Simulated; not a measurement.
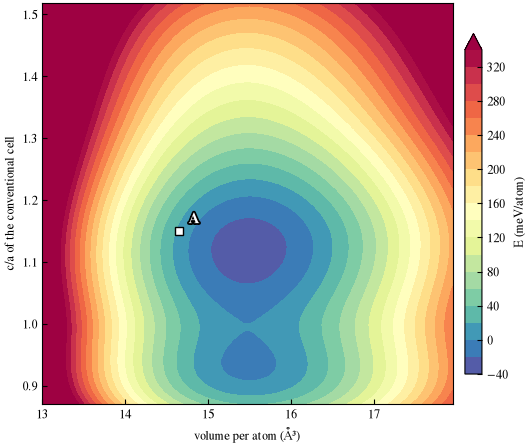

TaRu (Pm-3m, No. 221; 2 atoms in the cell). The energy is mapped over volume and the cell's shape. First axis: volume per atom. Second axis: c/a of the conventional cell. Nothing is relaxed (symmetry fixes all fractional coordinates). Grid: 7 × 9 points. Points are written as (first, second). Energies: meV/atom, counted from the relaxed crystal. All numbers below come from an electronic-structure code, DFT PBEsol, scalar-relativistic, plane waves, PAW. Settings: cutoff 420 eV, k-mesh 16×16×16, gaussian smearing 0.15 eV, no spin polarisation.

The picture shows filled contours, one colour for all values above the top of the scale, the point A. Between grid points the surface is interpolated.

Q: Is A at rest? If not, where is it pushed?

A: A, at (14.65 Å³, 1.149), is not a stationary point. The computed force is 108 meV/atom for each Å³ towards larger values of volume per atom and 260 meV/atom for each unit towards smaller values of c/a of the conventional cell.

Cost: the run behind this (2 atoms in its input) took 21 min of wall time on one thread of Arm Neoverse N1. The command was `dft run input.yaml --threads 1 --pin off --max-ram 2048MiB --backend cpu --events-out ev --progress --plain --runs-dir out`. The host was shared, and the program was a development build.
